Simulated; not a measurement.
## Ga6HN6: geometry relaxation (part 1 of 4)

- system: Ga6HN6 (slab, 26 atoms in the cell)
- method: DFT PBE+D3(BJ), scalar-relativistic, plane waves, PAW, no spin polarisation

The structure derives from an entry of the Crystallography Open Database. The input holds or restrains some coordinates. It belongs to a series of runs on one base structure; here: 1 H2 a cell, flat, over a hollow N-Ga-N site. Figures and captions count atoms from 1; the log counts them from 0 in places.

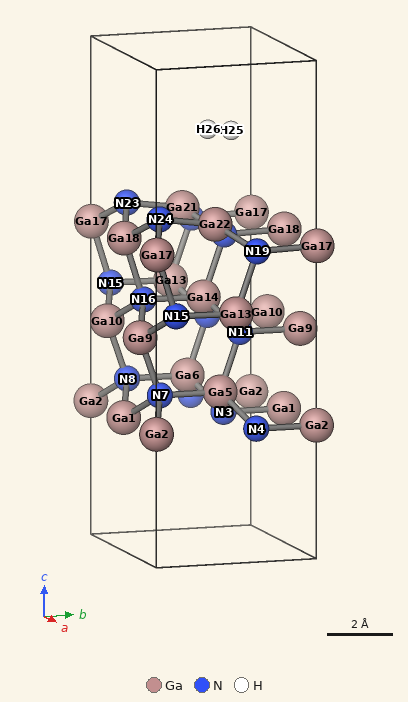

The structure as given in the input (ball-and-stick view of the cell of the calculation, with the vacuum cut short, seen slightly off an axis; atoms are numbered from 1 in the order of the input). An atom can appear more than once, as a periodic image. Near neighbours in the periodic cell (some may lie outside the picture): Ga has 3 N at 1.82 to 1.96 Å; N has 3 Ga at 1.82 to 1.96 Å; Ga has 4 N at 1.90 to 2.05 Å; N has 4 Ga at 1.91 to 2.05 Å; H has 1 H at 0.75 Å.

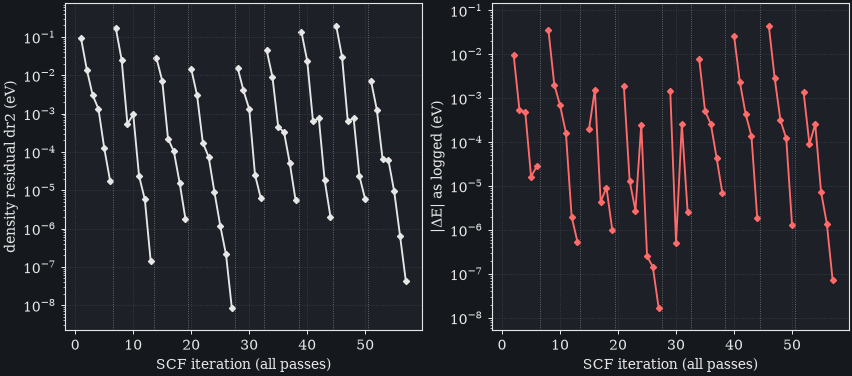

Convergence of the self-consistent field: density residual dr2 and size of the energy change against the SCF iteration. The dotted lines part the SCF passes of the relaxation: geometry steps, rejected trials and re-solves on a re-selected basis. The 9 passes take 5 to 8 iterations each, 57 in all.

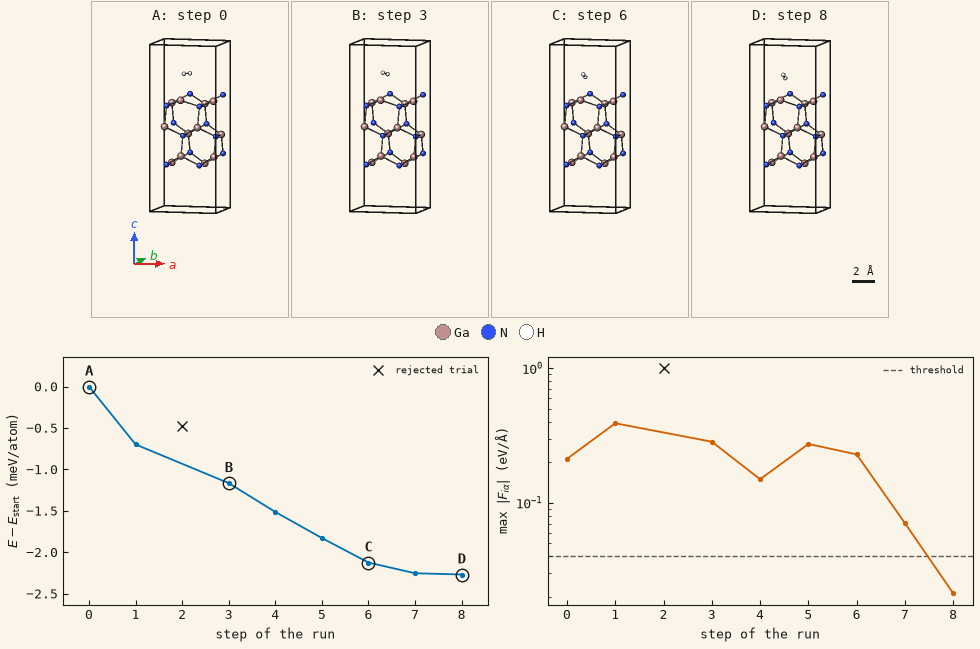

Frames of the restrained relaxation (ball-and-stick view of the cell of the calculation, with the vacuum cut short (origin shifted), seen slightly off an axis) above the curves, on which the letters mark them (the first geometry is step 0 here and step 1 in the log).

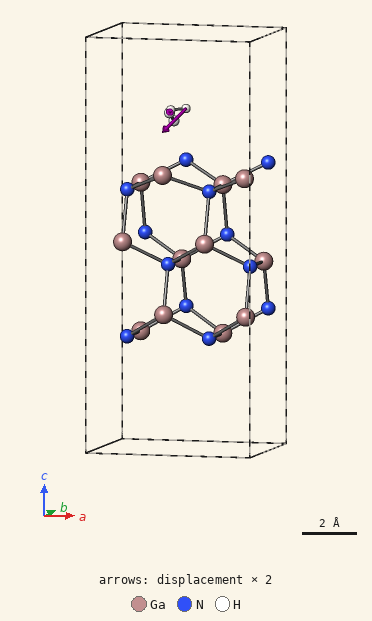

Start (faint) and end (solid) with the displacements as pink arrows, magnified 2 times (ball-and-stick view of the cell of the calculation, with the vacuum cut short (origin shifted), seen slightly off an axis). Over 8 geometry steps the energy falls by 2.3 meV per atom. Largest force component left free by the constraints: 0.21 eV/Å at the start, 0.021 eV/Å at the end. The line search rejected the trial step at point 2 (counted from 0) and went back. The largest move is that of H25, 0.75 Å. Largest moves by element: H 0.75 Å, Ga 0.02 Å, N 0.02 Å. The cell stays as it was. Among the contacts that change: H25–H26 0.750 → 0.767 Å, Ga21–N23 1.825 → 1.832 Å, Ga17–N23 1.898 → 1.904 Å, N15–Ga17 2.050 → 2.045 Å. (Atoms are counted from 1 in the order of the input.)

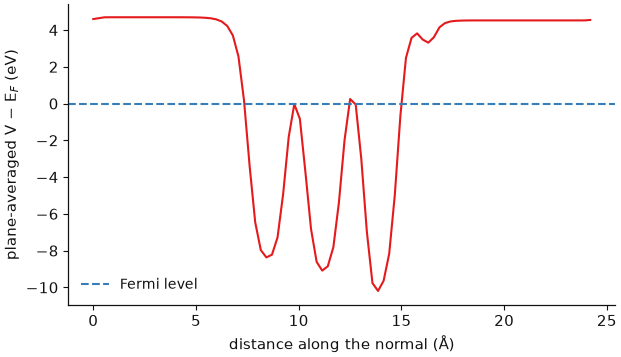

Plane average of the electrostatic potential energy of an electron across the cell, from the Fermi level. The vacuum level lies 4.52 eV above the Fermi level on the upper side and 4.69 eV on the lower.

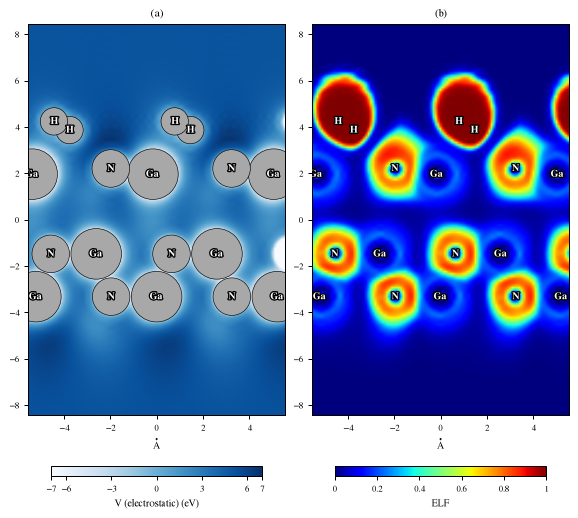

(a) electrostatic potential (local pseudopotential plus Hartree) felt by an electron; (b) electron localisation function on the (100) plane of the calculation cell, a cut from vacuum to vacuum. Grey discs, where drawn, cover atomic cores. The section cuts through Ga, N and H sites. Ga–N (1.83 Å): the ELF is about 0.55 at the midpoint. Ga–N (1.95 Å): the ELF is about 0.45 at the midpoint. The plotted fields are those of the smooth pseudo-waves, so they aren't physical inside the PAW spheres.

These pictures come from the run below.

The input
```yaml
crystal:
  lattice:
    - [6.3931260417, 0.0, 0.0]
    - [0.0, 5.2085710379, 0.0]
    - [0.0, 0.0, 24.459377822]
  atoms:
    - { symbol: Ga, position: [0.5, 0.000811033, 0.3270729148] }
    - { symbol: Ga, position: [0.0, 0.000811033, 0.3270729148] }
    - { symbol: "N", position: [0.5, 0.624188967, 0.3270729148] }
    - { symbol: "N", position: [0.0, 0.624188967, 0.3270729148] }
    - { symbol: Ga, position: [0.75, 0.500811033, 0.364799478] }
    - { symbol: Ga, position: [0.25, 0.500811033, 0.364799478] }
    - { symbol: "N", position: [0.75, 0.124188967, 0.364799478] }
    - { symbol: "N", position: [0.25, 0.124188967, 0.364799478] }
    - { symbol: Ga, position: [0.75, 0.000811033, 0.4402526041] }
    - { symbol: Ga, position: [0.25, 0.000811033, 0.4402526041] }
    - { symbol: "N", position: [0.75, 0.624188967, 0.4402526041] }
    - { symbol: "N", position: [0.25, 0.624188967, 0.4402526041] }
    - { symbol: Ga, position: [0.0, 0.4985576257, 0.4757822503] }
    - { symbol: Ga, position: [0.5, 0.4985576257, 0.4757822503] }
    - { symbol: "N", position: [0.0, 0.1230416531, 0.4769351616] }
    - { symbol: "N", position: [0.5, 0.1230416531, 0.4769351616] }
    - { symbol: Ga, position: [0.0, 0.0043178379, 0.5568639763] }
    - { symbol: Ga, position: [0.5, 0.0043178379, 0.5568639763] }
    - { symbol: "N", position: [0.0, 0.6288801647, 0.5542240911] }
    - { symbol: "N", position: [0.5, 0.6288801647, 0.5542240911] }
    - { symbol: Ga, position: [0.25, 0.4696438568, 0.5798568485] }
    - { symbol: Ga, position: [0.75, 0.4696438568, 0.5798568485] }
    - { symbol: "N", position: [0.25, 0.1227596383, 0.5902707818] }
    - { symbol: "N", position: [0.75, 0.1227596383, 0.5902707818] }
    - { symbol: H, position: [0.3333333333, 0.7404278866, 0.6789893099] }
    - { symbol: H, position: [0.2665503676, 0.622044078, 0.6789893099] }
basis:
  ecutwfc: 420
kpoints:
  mp_grid: { grid: [3, 3, 1] }
hamiltonian:
  xc: pbe
  dispersion: d3bj
scf:
  occupations: { method: gaussian, width: 0.05 }
output:
  forces: true
  eigenvalues: true
  write_density: true
  write_potential: true
  elf: true
  volumetric_format: npy
relax:
  adjacent_minimum: "off"
  f_tol: 0.04
  max_steps: 100
  constraints: [{ sites: [0, 1, 2, 3, 4, 5, 6, 7, 8, 9, 10, 11] }]
efield:
  axis: 3
  dipole_correction: true
  ramp_width: 0.04
```

Launch command:
```bash
dft run input.yaml --threads 4 --pin off --max-ram 10240MiB --backend cpu --events-out ev --progress --plain --runs-dir out
```

Log
```
Engine: dft, x86_64-unknown-linux-gnu
Pseudopotentials: kind: paw
Pseudopotential: Ga, paw, valence charge 13, recommended cutoff 420 eV (normal), Ga.paw
Pseudopotential: N, paw, valence charge 5, recommended cutoff 420 eV (normal), N.paw
Pseudopotential: H, paw, valence charge 1, recommended cutoff 420 eV (normal), H.paw
Functional definition: PBE
  parameter kappa = 0.804
  parameter beta = 0.06672455060314922
  exchange = pbe_x(kappa = kappa, mu = beta*pi^2/3)
  correlation = pbe_c(beta = beta)
Crystal: 26 atoms, lattice volume = 814.474 Å³
Basis set: ecut = 420 eV, 15937 PW (Γ), exchange–correlation on 90×72×360 points (8 copies of the dense FFT grid, shifted against one another)
Bands: 135, of which v1, the nominal top of the filled ones, is band 109 counted from 1 (108 counted from 0)
Symmetry: 1 space group operations
Space group: P1 (ITA 1), of the structure as read, at distance tolerance 9.3e-5 Å
k-points: 5 of 9 (time reversal used)
Non-local potential: Ga, projectors of the file, l = 0: 2, l = 1: 2, l = 2: 3, l = 3: 1
Non-local potential: N, projectors of the file, l = 0: 2, l = 1: 2, l = 2: 1
Non-local potential: H, projectors of the file, l = 0: 2, l = 1: 1
PAW form: soft (Blöchl's): semilocal exchange-correlation on the pseudo side does not see the compensation charge
PAW one-centre angular grid: Ga, 590 points (default); XC on 64 Gauss nodes
PAW one-centre angular grid: N, 110 points (default); XC on 64 Gauss nodes
PAW one-centre angular grid: H, 110 points (default); XC on 64 Gauss nodes
Initial density: superposition of atomic densities (neutral atoms: chi_scale 0, normalization atom), corrected by the library's trained network
Initial wavefunctions: pseudopotential atomic-orbital guess
Functional: x = pbe(κ = 0.804, μ = 0.2195149727645171), c = pbe(β = 0.06672455060314922)
SCF iter   1: F=—  HF=-50043.795554 eV  |F-HF|=—  |Δ(HF+E_count)|=         —  Δρ=2.10e-3  dr2=9.29e-2  ethr=1.77e-3  p=-0.029 e·Å  D=-6.39e-3 V/Å  ΔV_dip=0.16 eV  dr2_dipole=4.49e-3  V_vac-E_F(+/−)=4.66/4.50 eV  ⟨swp⟩=6.4  Hψ=2724  notcnv=0  defer=74
efield: sawtooth ramp at fractional position 0.9830 (placed from the atoms, in the widest stretch of the axis that holds none; the zero of the levels goes with the place), width 0.0400; the density the first Hamiltonian is built on has a dipole p = -0.029 e·Å; the dipole correction subtracts the counter field D = -6.39e-3 V/Å, which shifts the + side's vacuum level by +0.16 eV against the − side's; the planar-averaged density in the ramp window peaks in size at 2.0e-5 e/Å³
preconditioner: auto → Resta (q_TF=auto, 2.190 Å⁻¹)  ε∞=2.5  [insulator: Δε(μ)=0.727 eV  Ē_g=15.533 eV  σ=0.050 eV  W_gap=1.00  n_scr=142 (ndim 8)  ℏωp=19.2 eV  f_vac=0.603  D(μ)=0.00/eV (n_scr^D=0)  ε∞_Penn≈2.5  vacuum switching on, ρ_ref=1.7e-2 e/Å³]
SCF iter   2: F=—  HF=-50043.786015 eV  |F-HF|=—  |Δ(HF+E_count)|=   9.54e-3  Δρ=1.12e-3  dr2=1.40e-2  ethr=4.26e-5  p=0.020 e·Å  D=4.54e-3 V/Å  ΔV_dip=-0.11 eV  dr2_dipole=1.07e-4  V_vac-E_F(+/−)=4.58/4.69 eV  ⟨swp⟩=2.0  Hψ=985  notcnv=0  defer=110
SCF iter   3: F=—  HF=-50043.785478 eV  |F-HF|=—  |Δ(HF+E_count)|=   5.37e-4  Δρ=5.18e-4  dr2=3.06e-3  ethr=6.44e-6  p=0.017 e·Å  D=3.75e-3 V/Å  ΔV_dip=-0.09 eV  dr2_dipole=6.36e-5  V_vac-E_F(+/−)=4.58/4.67 eV  ⟨swp⟩=2.0  Hψ=1011  notcnv=0  defer=110
SCF iter   4: F=—  HF=-50043.785963 eV  |F-HF|=—  |Δ(HF+E_count)|=   4.85e-4  Δρ=3.59e-4  dr2=1.33e-3  ethr=1.40e-6  p=0.021 e·Å  D=4.77e-3 V/Å  ΔV_dip=-0.12 eV  dr2_dipole=4.87e-5  V_vac-E_F(+/−)=4.56/4.68 eV  ⟨swp⟩=2.0  Hψ=826  notcnv=0  defer=110
SCF iter   5: F=—  HF=-50043.785979 eV  |F-HF|=—  |Δ(HF+E_count)|=   1.63e-5  Δρ=1.12e-4  dr2=1.26e-4  ethr=6.08e-7  p=0.027 e·Å  D=6.08e-3 V/Å  ΔV_dip=-0.15 eV  dr2_dipole=1.20e-7  V_vac-E_F(+/−)=4.55/4.70 eV  ⟨swp⟩=2.2  Hψ=827  notcnv=0  defer=110
SCF iter   6: F=-50043.786008 eV  HF=-50043.786008 eV  |F-HF|=6.81e-7  |Δ(HF+E_count)|=   2.83e-5  Δρ=4.59e-5  dr2=1.79e-5  ethr=1.83e-8  p=0.028 e·Å  D=6.30e-3 V/Å  ΔV_dip=-0.15 eV  dr2_dipole=2.02e-7  V_vac-E_F(+/−)=4.55/4.70 eV  ⟨swp⟩=26.8  Hψ=8041  notcnv=0
SCF 1 converged in 6 iterations: F = -50043.786008 eV  dr2 = 1.79e-5
  greatest PAW one-centre occupation: 0.996 electrons in one spin orbital (limit 2), on the Ga atom at site 16 (counted from 0), in its partial waves of l = 2
relax step   1: F+E_penalty+E_count = -50043.78600818 eV  Δ(F+E_penalty+E_count) = +0.000e0 eV  max|allowed force component| = 2.119e-1 eV/Å  Δτ_max = 0.0000 Å  (6 SCF iters, dr2 threshold 4.00e-5 eV, accepted)
Initial density: handed on by an earlier stage of this run
Initial wavefunctions: those handed on with the density
iter 1 solved again at ethr=8.01e-5 eV; its pass at ethr=3.10e-3 eV (dr2=1.75e-1 eV) is discarded
SCF iter   1: F=—  HF=-50043.840942 eV  |F-HF|=—  |Δ(HF+E_count)|=         —  Δρ=5.80e-3  dr2=1.68e-1  ethr=8.01e-5  p=0.028 e·Å  D=6.30e-3 V/Å  ΔV_dip=-0.15 eV  dr2_dipole=6.55e-6  V_vac-E_F(+/−)=4.55/4.70 eV  ⟨swp⟩=2.0  Hψ=2129  notcnv=0  defer=109
efield: sawtooth ramp at fractional position 0.9830 (handed on by an earlier solve), width 0.0400; the density the first Hamiltonian is built on has a dipole p = 0.028 e·Å; the dipole correction subtracts the counter field D = 6.30e-3 V/Å, which shifts the + side's vacuum level by -0.15 eV against the − side's; the planar-averaged density in the ramp window peaks in size at 7.2e-6 e/Å³
preconditioner: auto → Resta (q_TF=auto, 2.190 Å⁻¹)  ε∞=2.5  [insulator: Δε(μ)=0.735 eV  Ē_g=15.536 eV  σ=0.050 eV  W_gap=1.00  n_scr=142 (ndim 8)  ℏωp=19.2 eV  f_vac=0.603  D(μ)=0.00/eV (n_scr^D=0)  ε∞_Penn≈2.5  vacuum switching on, ρ_ref=1.8e-2 e/Å³]
SCF iter   2: F=—  HF=-50043.805687 eV  |F-HF|=—  |Δ(HF+E_count)|=   3.53e-2  Δρ=2.36e-3  dr2=2.54e-2  ethr=7.70e-5  p=0.026 e·Å  D=5.73e-3 V/Å  ΔV_dip=-0.14 eV  dr2_dipole=3.22e-7  V_vac-E_F(+/−)=4.56/4.70 eV  ⟨swp⟩=2.0  Hψ=768  notcnv=0  defer=109
SCF iter   3: F=—  HF=-50043.803648 eV  |F-HF|=—  |Δ(HF+E_count)|=   2.04e-3  Δρ=2.87e-4  dr2=5.41e-4  ethr=1.16e-5  p=0.028 e·Å  D=6.20e-3 V/Å  ΔV_dip=-0.15 eV  dr2_dipole=3.40e-7  V_vac-E_F(+/−)=4.55/4.70 eV  ⟨swp⟩=2.4  Hψ=747  notcnv=0  defer=109
SCF iter   4: F=—  HF=-50043.804337 eV  |F-HF|=—  |Δ(HF+E_count)|=   6.89e-4  Δρ=2.87e-4  dr2=9.54e-4  ethr=2.48e-7  p=0.028 e·Å  D=6.32e-3 V/Å  ΔV_dip=-0.15 eV  dr2_dipole=2.17e-5  V_vac-E_F(+/−)=4.55/4.70 eV  ⟨swp⟩=2.2  Hψ=1155  notcnv=0  defer=110
SCF iter   5: F=—  HF=-50043.804171 eV  |F-HF|=—  |Δ(HF+E_count)|=   1.65e-4  Δρ=4.58e-5  dr2=2.38e-5  ethr=2.48e-7  p=0.030 e·Å  D=6.76e-3 V/Å  ΔV_dip=-0.17 eV  dr2_dipole=7.98e-7  V_vac-E_F(+/−)=4.54/4.70 eV  ⟨swp⟩=2.0  Hψ=1106  notcnv=0  defer=110
SCF iter   6: F=—  HF=-50043.804169 eV  |F-HF|=—  |Δ(HF+E_count)|=   1.98e-6  Δρ=2.39e-5  dr2=5.76e-6  ethr=1.29e-9  p=0.030 e·Å  D=6.67e-3 V/Å  ΔV_dip=-0.16 eV  dr2_dipole=8.07e-8  V_vac-E_F(+/−)=4.54/4.70 eV  ⟨swp⟩=24.4  Hψ=7880  notcnv=0
SCF iter   7: F=-50043.804169 eV  HF=-50043.804169 eV  |F-HF|=1.42e-7  |Δ(HF+E_count)|=   5.38e-7  Δρ=4.71e-6  dr2=1.47e-7  ethr=1.29e-9  p=0.030 e·Å  D=6.69e-3 V/Å  ΔV_dip=-0.16 eV  dr2_dipole=2.64e-10  V_vac-E_F(+/−)=4.54/4.70 eV  ⟨swp⟩=13.6  Hψ=6751  notcnv=0
SCF 2 converged in 7 iterations: F = -50043.804169 eV  dr2 = 1.47e-7
[... from here on the iterations of each SCF are left out, up to the last one ...]
relax step   2: F+E_penalty+E_count = -50043.80416880 eV  Δ(F+E_penalty+E_count) = -1.816e-2 eV  max|allowed force component| = 3.895e-1 eV/Å  Δτ_max = 0.1923 Å  (7 SCF iters, dr2 threshold 2.81e-6 eV, accepted)
efield: sawtooth ramp at fractional position 0.9830 (handed on by an earlier solve), width 0.0400; the density the first Hamiltonian is built on has a dipole p = 0.030 e·Å; the dipole correction subtracts the counter field D = 6.69e-3 V/Å, which shifts the + side's vacuum level by -0.16 eV against the − side's; the planar-averaged density in the ramp window peaks in size at 7.9e-6 e/Å³
preconditioner: auto → Resta (q_TF=auto, 2.190 Å⁻¹)  ε∞=2.5  [insulator: Δε(μ)=0.742 eV  Ē_g=15.535 eV  σ=0.050 eV  W_gap=1.00  n_scr=142 (ndim 8)  ℏωp=19.2 eV  f_vac=0.603  D(μ)=0.00/eV (n_scr^D=0)  ε∞_Penn≈2.5  vacuum switching on, ρ_ref=1.8e-2 e/Å³]
SCF 3 converged in 6 iterations: F = -50043.798433 eV  dr2 = 1.80e-6
relax step   3: F+E_penalty+E_count = -50043.79843260 eV  Δ(F+E_penalty+E_count) = +5.736e-3 eV  max|allowed force component| = 1.007e0 eV/Å  Δτ_max = 0.1943 Å  (6 SCF iters, dr2 threshold 9.48e-6 eV, rejected (line search))
efield: sawtooth ramp at fractional position 0.9830 (handed on by an earlier solve), width 0.0400; the density the first Hamiltonian is built on has a dipole p = 0.035 e·Å; the dipole correction subtracts the counter field D = 7.78e-3 V/Å, which shifts the + side's vacuum level by -0.19 eV against the − side's; the planar-averaged density in the ramp window peaks in size at 7.9e-6 e/Å³
preconditioner: auto → Resta (q_TF=auto, 2.190 Å⁻¹)  ε∞=2.5  [insulator: Δε(μ)=0.736 eV  Ē_g=15.531 eV  σ=0.050 eV  W_gap=1.00  n_scr=142 (ndim 8)  ℏωp=19.2 eV  f_vac=0.603  D(μ)=0.00/eV (n_scr^D=0)  ε∞_Penn≈2.5  vacuum switching on, ρ_ref=1.7e-2 e/Å³]
SCF 4 converged in 8 iterations: F = -50043.816321 eV  dr2 = 8.53e-9
relax step   4: F+E_penalty+E_count = -50043.81632132 eV  Δ(F+E_penalty+E_count) = -1.215e-2 eV  max|allowed force component| = 2.841e-1 eV/Å  Δτ_max = 0.0945 Å  (8 SCF iters, accepted)
efield: sawtooth ramp at fractional position 0.9830 (handed on by an earlier solve), width 0.0400; the density the first Hamiltonian is built on has a dipole p = 0.031 e·Å; the dipole correction subtracts the counter field D = 6.95e-3 V/Å, which shifts the + side's vacuum level by -0.17 eV against the − side's; the planar-averaged density in the ramp window peaks in size at 7.9e-6 e/Å³
preconditioner: auto → Resta (q_TF=auto, 2.190 Å⁻¹)  ε∞=2.5  [insulator: Δε(μ)=0.742 eV  Ē_g=15.540 eV  σ=0.050 eV  W_gap=1.00  n_scr=142 (ndim 8)  ℏωp=19.2 eV  f_vac=0.604  D(μ)=0.00/eV (n_scr^D=0)  ε∞_Penn≈2.5  vacuum switching on, ρ_ref=1.8e-2 e/Å³]
SCF 5 converged in 5 iterations: F = -50043.825365 eV  dr2 = 6.19e-6
```

Run time: the PBE+D3(BJ) relaxation behind this (26 atoms in its input) took 4.3 min of wall time on 4 threads of Intel Xeon Platinum 8259CL (Skylake/Cascade Lake), with a peak memory of 2.3 GiB. The host was shared with other jobs. The program was a development build.
